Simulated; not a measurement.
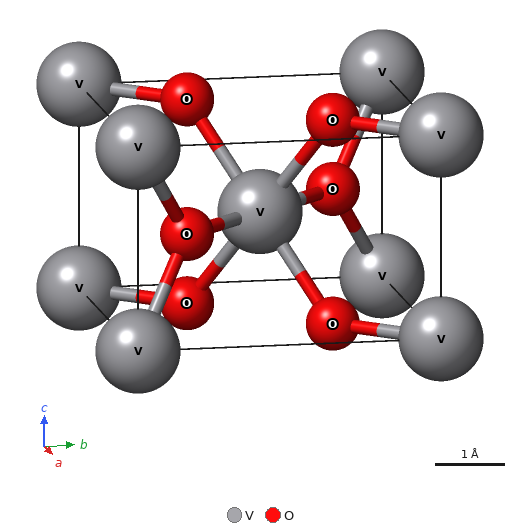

The structure as given in the input (ball-and-stick view of the cell of the calculation, seen slightly off an axis). Near neighbours in the crystal (not all of them lie inside the picture): V has 6 O at 1.90 to 1.98 Å; O has 3 V at 1.90 to 1.98 Å.

## Run report: VO2, geometry relaxation (part 1 of 3)

VO2 (6 atoms in the cell), computed with DFT, PBE, plane waves, PAW, Ueff = 6 eV on V d, spin-polarised.

The structure derives from an entry of the Crystallography Open Database. Figures and captions count atoms from 1; the log counts them from 0 in places.

## Input file
```yaml
crystal:
  lattice:
    - [4.4824338554, 0.0, 0.0]
    - [0.0, 4.4824338554, 0.0]
    - [0.0, 0.0, 3.0246922525]
  atoms:
    - { symbol: V, position: [0.0, 0.0, 0.0], spin: 0.95 }
    - { symbol: V, position: [0.5, 0.5, 0.5], spin: 0.95 }
    - { symbol: O, position: [0.2989706709, 0.2989706709, 0.0] }
    - { symbol: O, position: [0.2010293291, 0.7989706709, 0.5] }
    - { symbol: O, position: [0.7010293291, 0.7010293291, 0.0] }
    - { symbol: O, position: [0.7989706709, 0.2010293291, 0.5] }
basis:
  ecutwfc: 420
kpoints:
  mp_grid: { grid: [6, 6, 10] }
hamiltonian:
  xc: pbe
  hubbard: { sites: [{ species: V, l: d, u_eff: 6.0 }], double_counting: fll }
scf:
  occupations: { method: gaussian, width: 0.02 }
  n_extra_bands: 2
output:
  forces: true
  eigenvalues: true
  stress: true
magnetization:
  spin_polarized: true
relax:
  adjacent_minimum: "off"
  f_tol: 0.005
  max_steps: 80
  cell: { stress_tol: 0.05 }
```

Run on 2 threads of Intel Xeon (Emerald Rapids), 32 GiB of memory available, shared host.

Command:
```bash
dft run input.yaml --threads 2 --pin off --max-ram 5120MiB --backend cpu --events-out ev --progress --plain --runs-dir out
```

## Output
```
Warning: the band count 27 (scf.n_extra_bands) hosts the net moment |M| = 1.9000 μB (N_el = 50) but caps the reachable moment at 2·n_bands − N_el = 4.0000 μB, below the 32 bands that the automatic rule leaves for it — a moment growing past the seed, or the majority channel's smearing tail, pins there with fewer empty majority states than that count leaves; raise or omit scf.n_extra_bands unless the cap is intended
V: projections on atomic orbitals take those of the free atom [Ne] 3s2 3p6 3d3 4s2, of charge +0.00 (hamiltonian.pseudopotentials.projection_atoms); the dataset's partial waves leave at most 5.8e-7 of an orbital's norm unspanned inside its sphere
O: projections on atomic orbitals take those of the free atom [He] 2s2 2p4, of charge +0.00 (hamiltonian.pseudopotentials.projection_atoms); the dataset's partial waves leave at most 1.9e-8 of an orbital's norm unspanned inside its sphere
scf.n_extra_bands = 2 over 25 filled bands (N_el = 50.0): the run solves 27 bands
Engine: dft, x86_64-unknown-linux-gnu
Pseudopotentials: kind: paw
Pseudopotential: V, paw, valence charge 13, recommended cutoff 420 eV (normal), V.paw
Pseudopotential: O, paw, valence charge 6, recommended cutoff 420 eV (normal), O.paw
Functional definition: PBE
  parameter kappa = 0.804
  parameter beta = 0.06672455060314922
  exchange = pbe_x(kappa = kappa, mu = beta*pi^2/3)
  correlation = pbe_c(beta = beta)
Crystal: 6 atoms, lattice volume = 60.773 Å³
Basis set: ecut = 420 eV, 1195 PW (Γ), exchange–correlation on 60×60×48 points (8 copies of the dense FFT grid, shifted against one another)
Bands: 27, of which v1, the nominal top of the filled ones, is band 25 counted from 1 (24 counted from 0)
Symmetry: 16 space group operations
Space group: P42/mnm (ITA 136), of the structure as read, at distance tolerance 3.9e-5 Å
Magnetic group: BNS 136.495 (UNI 1155), of the structure as read, at distance tolerance 3.9e-5 Å
k-points: 60 of 360
Non-local potential: V, projectors of the file, l = 0: 3, l = 1: 2, l = 2: 3, l = 3: 1
Non-local potential: O, projectors of the file, l = 0: 2, l = 1: 2, l = 2: 1
PAW form: soft (Blöchl's): semilocal exchange-correlation on the pseudo side does not see the compensation charge
PAW one-centre angular grid: V, 590 points (default); XC on 64 Gauss nodes
PAW one-centre angular grid: O, 110 points (default); XC on 64 Gauss nodes
Initial density: superposition of atomic densities (chi_scale 0.1, normalization cell, long waves kept (reshape's long-wave potential 0.00 eV rms))
Starting moments: Σ|m| = 1.9 μB on 2 of 6 sites
Initial wavefunctions: pseudopotential atomic-orbital guess
Functional: x = pbe(κ = 0.804, μ = 0.2195149727645171), c = pbe(β = 0.06672455060314922)
SCF iter   1: F=—  HF=-8086.294163 eV  |F-HF|=—  |Δ(HF+E_count)|=         —  Δρ=5.04e-2 (↑2.79e-2 ↓5.04e-2)  dr2=2.26e0  dr2_m=3.76e-1  M=2.000 μB ∫|m|=2.897 μB  β_m=1.00  ethr=3.10e-3  ⟨swp⟩=4.4  Hψ=11358  notcnv=0
preconditioner: auto → Kerker (q_TF=auto, 2.641 Å⁻¹)  [metal: Δε(μ)=0.004 eV  Ē_g=8.931 eV  σ=0.020 eV  W_gap=0.11  n_scr=18 (ndim 8)  ℏωp=27.8 eV  f_vac=0.000  D(μ)=4.52/eV (n_scr^D=46)]
spin=Collinear: Kerker preconditioning applied to the charge; magnetization (m = ρ↑ − ρ↓) channel mixes plain (no charge-response kernel on spin).
SCF iter   2: F=—  HF=-8086.473351 eV  |F-HF|=—  |Δ(HF+E_count)|=   1.79e-1  Δρ=2.37e-2 (↑2.37e-2 ↓2.11e-2)  dr2=7.17e-1  dr2_m=7.11e-2  M=2.000 μB ∫|m|=3.436 μB  β_m=1.00  ethr=3.10e-3  ⟨swp⟩=2.2  Hψ=5430  notcnv=0
SCF iter   3: F=—  HF=-8086.748039 eV  |F-HF|=—  |Δ(HF+E_count)|=   2.75e-1  Δρ=2.25e-2 (↑2.25e-2 ↓1.44e-2)  dr2=4.83e-1  dr2_m=4.30e-2  M=2.000 μB ∫|m|=3.725 μB  β_m=1.00  ethr=1.43e-3  ⟨swp⟩=1.9  Hψ=4497  notcnv=0
SCF iter   4: F=—  HF=-8087.146555 eV  |F-HF|=—  |Δ(HF+E_count)|=   3.99e-1  Δρ=2.15e-2 (↑2.15e-2 ↓7.86e-3)  dr2=2.95e-1  dr2_m=4.93e-2  M=2.000 μB ∫|m|=3.563 μB  β_m=0.30  ethr=9.65e-4  ⟨swp⟩=2.7  Hψ=7806  notcnv=0
SCF iter   5: F=—  HF=-8087.763960 eV  |F-HF|=—  |Δ(HF+E_count)|=   6.17e-1  Δρ=1.78e-2 (↑1.78e-2 ↓4.22e-3)  dr2=6.95e-2  dr2_m=4.95e-2  M=2.000 μB ∫|m|=3.580 μB  β_m=0.30  ethr=5.91e-4  ⟨swp⟩=2.7  Hψ=6156  notcnv=0
SCF iter   6: F=—  HF=-8088.237768 eV  |F-HF|=—  |Δ(HF+E_count)|=   4.74e-1  Δρ=1.26e-2 (↑1.26e-2 ↓1.23e-2)  dr2=2.55e-1  dr2_m=2.47e-2  M=2.000 μB ∫|m|=3.623 μB  β_m=1.00  ethr=1.39e-4  ⟨swp⟩=3.0  Hψ=7114  notcnv=0
SCF iter   7: F=—  HF=-8088.446694 eV  |F-HF|=—  |Δ(HF+E_count)|=   2.09e-1  Δρ=7.87e-3 (↑7.87e-3 ↓2.72e-3)  dr2=1.69e-2  dr2_m=1.39e-2  M=2.000 μB ∫|m|=3.367 μB  β_m=0.30  ethr=1.39e-4  ⟨swp⟩=2.7  Hψ=6429  notcnv=0
SCF iter   8: F=—  HF=-8088.602989 eV  |F-HF|=—  |Δ(HF+E_count)|=   1.56e-1  Δρ=8.73e-3 (↑8.73e-3 ↓2.28e-3)  dr2=2.67e-2  dr2_m=1.66e-2  M=2.000 μB ∫|m|=3.265 μB  β_m=0.30  ethr=3.37e-5  ⟨swp⟩=2.4  Hψ=4959  notcnv=0
SCF iter   9: F=—  HF=-8088.689984 eV  |F-HF|=—  |Δ(HF+E_count)|=   8.70e-2  Δρ=7.58e-3 (↑7.58e-3 ↓2.91e-3)  dr2=1.54e-2  dr2_m=1.51e-2  M=2.000 μB ∫|m|=3.190 μB  β_m=0.30  ethr=3.37e-5  ⟨swp⟩=2.2  Hψ=4869  notcnv=0
SCF iter  10: F=—  HF=-8088.742415 eV  |F-HF|=—  |Δ(HF+E_count)|=   5.24e-2  Δρ=7.98e-3 (↑7.98e-3 ↓2.25e-3)  dr2=2.15e-2  dr2_m=1.44e-2  M=2.000 μB ∫|m|=3.114 μB  β_m=0.30  ethr=3.09e-5  ⟨swp⟩=2.1  Hψ=4783  notcnv=0
SCF iter  11: F=—  HF=-8088.779256 eV  |F-HF|=—  |Δ(HF+E_count)|=   3.68e-2  Δρ=7.61e-3 (↑2.55e-3 ↓7.61e-3)  dr2=5.72e-2  dr2_m=5.16e-3  M=2.000 μB ∫|m|=3.129 μB  β_m=1.00  ethr=3.09e-5  ⟨swp⟩=2.9  Hψ=6804  notcnv=0
SCF iter  12: F=—  HF=-8088.790072 eV  |F-HF|=—  |Δ(HF+E_count)|=   1.08e-2  Δρ=4.87e-3 (↑4.87e-3 ↓6.34e-4)  dr2=1.18e-2  dr2_m=3.95e-3  M=2.000 μB ∫|m|=2.989 μB  β_m=0.30  ethr=3.09e-5  ⟨swp⟩=2.6  Hψ=6827  notcnv=0
SCF iter  13: F=—  HF=-8088.804904 eV  |F-HF|=—  |Δ(HF+E_count)|=   1.48e-2  Δρ=5.69e-3 (↑5.69e-3 ↓4.82e-4)  dr2=1.94e-2  dr2_m=4.66e-3  M=2.000 μB ∫|m|=2.935 μB  β_m=0.30  ethr=2.36e-5  ⟨swp⟩=1.5  Hψ=3928  notcnv=0
SCF iter  14: F=—  HF=-8088.815265 eV  |F-HF|=—  |Δ(HF+E_count)|=   1.04e-2  Δρ=6.27e-3 (↑6.27e-3 ↓6.66e-4)  dr2=2.79e-2  dr2_m=4.74e-3  M=2.000 μB ∫|m|=2.889 μB  β_m=0.30  ethr=2.36e-5  ⟨swp⟩=1.6  Hψ=3918  notcnv=0
SCF iter  15: F=—  HF=-8088.820968 eV  |F-HF|=—  |Δ(HF+E_count)|=   5.70e-3  Δρ=5.97e-3 (↑5.97e-3 ↓6.87e-4)  dr2=2.57e-2  dr2_m=4.22e-3  M=2.000 μB ∫|m|=2.851 μB  β_m=0.30  ethr=2.36e-5  ⟨swp⟩=2.0  Hψ=3948  notcnv=0
Mixer restart at iter 15: flushing history
spin-set hold released at iteration 15 (site moments' squared step at or under half its running peak, from the soft ceiling on): the magnetisation degrees of freedom join the quasi-Newton model from the next iteration; the mixer history was flushed
SCF iter  16: F=—  HF=-8088.821204 eV  |F-HF|=—  |Δ(HF+E_count)|=   2.37e-4  Δρ=3.22e-3 (↑3.22e-3 ↓1.60e-3)  dr2=3.18e-3  dr2_m=2.61e-3  M=2.000 μB ∫|m|=2.835 μB  β_m=0.45  ethr=2.36e-5  ⟨swp⟩=2.1  Hψ=5102  notcnv=0
SCF iter  17: F=—  HF=-8088.825786 eV  |F-HF|=—  |Δ(HF+E_count)|=   4.58e-3  Δρ=2.29e-3 (↑2.29e-3 ↓1.47e-3)  dr2=9.78e-4  dr2_m=1.72e-3  M=2.000 μB ∫|m|=2.784 μB  β_m=0.40  ethr=6.36e-6  ⟨swp⟩=1.9  Hψ=5014  notcnv=0
Mixer restart at iter 17: flushing history
SCF iter  18: F=—  HF=-8085.115228 eV  |F-HF|=—  |Δ(HF+E_count)|=         —  Δρ=2.67e-2 (↑2.67e-2 ↓9.03e-3)  dr2=1.80e-1  dr2_m=1.75e-1  M=2.000 μB ∫|m|=3.644 μB  β_m=1.00  ethr=1.96e-6  ⟨swp⟩=4.8  Hψ=10492  notcnv=0
Mixer restart at iter 18: flushing history
SCF iter  19: F=—  HF=-8088.795575 eV  |F-HF|=—  |Δ(HF+E_count)|=    3.68e0  Δρ=2.79e-2 (↑2.79e-2 ↓8.70e-3)  dr2=6.62e-1  dr2_m=6.51e-2  M=2.000 μB ∫|m|=3.185 μB  β_m=0.72  ethr=1.00e-4  ⟨swp⟩=3.3  Hψ=8097  notcnv=0
SCF iter  20: F=—  HF=-8088.869965 eV  |F-HF|=—  |Δ(HF+E_count)|=   7.44e-2  Δρ=1.68e-2 (↑1.38e-2 ↓1.68e-2)  dr2=4.71e-1  dr2_m=2.94e-3  M=2.000 μB ∫|m|=3.195 μB  β_m=0.60  ethr=1.00e-4  ⟨swp⟩=3.6  Hψ=8362  notcnv=0
SCF iter  21: F=—  HF=-8088.801301 eV  |F-HF|=—  |Δ(HF+E_count)|=   6.87e-2  Δρ=9.00e-3 (↑9.00e-3 ↓1.85e-3)  dr2=3.12e-2  dr2_m=1.62e-2  M=2.000 μB ∫|m|=3.025 μB  β_m=0.80  ethr=1.00e-4  ⟨swp⟩=3.0  Hψ=7546  notcnv=0
SCF iter  22: F=—  HF=-8088.826237 eV  |F-HF|=—  |Δ(HF+E_count)|=   2.49e-2  Δρ=2.47e-3 (↑1.59e-3 ↓2.47e-3)  dr2=8.43e-4  dr2_m=2.11e-3  M=2.000 μB ∫|m|=2.801 μB  β_m=0.90  ethr=6.24e-5  ⟨swp⟩=3.1  Hψ=6518  notcnv=0
SCF iter  23: F=—  HF=-8088.830134 eV  |F-HF|=—  |Δ(HF+E_count)|=   3.90e-3  Δρ=9.08e-4 (↑2.42e-4 ↓9.08e-4)  dr2=3.66e-4  dr2_m=1.38e-4  M=2.000 μB ∫|m|=2.674 μB  β_m=0.94  ethr=1.69e-6  ⟨swp⟩=2.6  Hψ=6911  notcnv=0
SCF iter  24: F=—  HF=-8088.830348 eV  |F-HF|=—  |Δ(HF+E_count)|=   2.13e-4  Δρ=2.82e-4 (↑2.82e-4 ↓1.06e-4)  dr2=6.53e-5  dr2_m=5.88e-6  M=2.000 μB ∫|m|=2.637 μB  β_m=0.97  ethr=7.32e-7  ⟨swp⟩=2.1  Hψ=5287  notcnv=0
SCF iter  25: F=—  HF=-8088.830371 eV  |F-HF|=—  |Δ(HF+E_count)|=   2.35e-5  Δρ=1.99e-4 (↑1.99e-4 ↓6.72e-5)  dr2=4.11e-5  dr2_m=2.68e-6  M=2.000 μB ∫|m|=2.634 μB  β_m=0.99  ethr=1.31e-7  ⟨swp⟩=2.1  Hψ=4936  notcnv=0
SCF iter  26: F=—  HF=-8088.830369 eV  |F-HF|=—  |Δ(HF+E_count)|=   1.60e-6  Δρ=2.33e-5 (↑1.43e-5 ↓2.33e-5)  dr2=2.66e-7  dr2_m=1.21e-7  M=2.000 μB ∫|m|=2.632 μB  β_m=0.99  ethr=8.21e-8  ⟨swp⟩=2.1  Hψ=5021  notcnv=0
SCF iter  27: F=—  HF=-8088.830370 eV  |F-HF|=—  |Δ(HF+E_count)|=         —  Δρ=5.19e-6 (↑5.19e-6 ↓2.24e-6)  dr2=9.51e-9  dr2_m=4.71e-9  M=2.000 μB ∫|m|=2.631 μB  β_m=1.00  ethr=5.32e-10  ⟨swp⟩=2.3  Hψ=5998  notcnv=0
Mixer restart at iter 27: flushing history
SCF iter  28: F=—  HF=-8086.461267 eV  |F-HF|=—  |Δ(HF+E_count)|=         —  Δρ=4.38e-2 (↑4.38e-2 ↓4.49e-3)  dr2=7.61e-1  dr2_m=2.95e-1  M=2.000 μB ∫|m|=3.583 μB  ethr=1.00e-4  ⟨swp⟩=4.2  Hψ=7809  notcnv=0
Mixer restart at iter 28: flushing history
SCF iter  29: F=—  HF=-8088.830370 eV  |F-HF|=—  |Δ(HF+E_count)|=         —  Δρ=5.13e-6 (↑5.13e-6 ↓2.38e-6)  dr2=9.89e-9  dr2_m=4.71e-9  M=2.000 μB ∫|m|=2.631 μB  β_m=0.99  ethr=1.90e-11  ⟨swp⟩=9.0  Hψ=14968  notcnv=0
SCF iter  30: F=—  HF=-8088.830370 eV  |F-HF|=—  |Δ(HF+E_count)|=   3.99e-8  Δρ=3.08e-6 (↑3.08e-6 ↓9.92e-7)  dr2=4.02e-9  dr2_m=1.25e-9  M=2.000 μB ∫|m|=2.631 μB  β_m=1.00  ethr=1.90e-11  ⟨swp⟩=2.2  Hψ=6873  notcnv=0
SCF iter  31: F=-8088.830370 eV  HF=-8088.830370 eV  |F-HF|=1.31e-8  |Δ(HF+E_count)|=   1.47e-8  Δρ=3.26e-6 (↑3.26e-6 ↓2.44e-6)  dr2=1.65e-8  dr2_m=3.23e-10  M=2.000 μB ∫|m|=2.631 μB  ethr=8.04e-12  ⟨swp⟩=1.3  Hψ=10081  notcnv=0
SCF 1 converged in 31 iterations: F = -8088.830370 eV  dr2 = 1.65e-8
  greatest PAW one-centre occupation: 1.000 electrons in one spin orbital (limit 2), on the V atom at site 0 (counted from 0), in its partial waves of l = 0
relax step   1: F+E_penalty+E_count = -8088.83037010 eV  Δ(F+E_penalty+E_count) = +0.000e0 eV  max|allowed force component| = 7.133e-2 eV/Å  Δτ_max = 0.0000 Å  P = +2.320 GPa  Ω = 60.773 Å³  (31 SCF iters, dr2 threshold 1.00e-7 eV, accepted)
Crystal: 6 atoms, lattice volume = 61.136 Å³
Initial density: handed on by an earlier stage of this run
Starting moments: Σ|m| = 1.9 μB on 2 of 6 sites; this step starts from the density that it was given
Initial wavefunctions: those handed on with the density
iter 1 solved again at ethr=2.07e-6 eV; its pass at ethr=3.10e-3 eV (dr2=1.04e-3 eV) is discarded
```

Run time: the run behind this (6 atoms in its input) took 32 s of wall time on 2 threads of Intel Xeon Platinum 8559C (Emerald Rapids). The machine was shared, and the program was a development build.
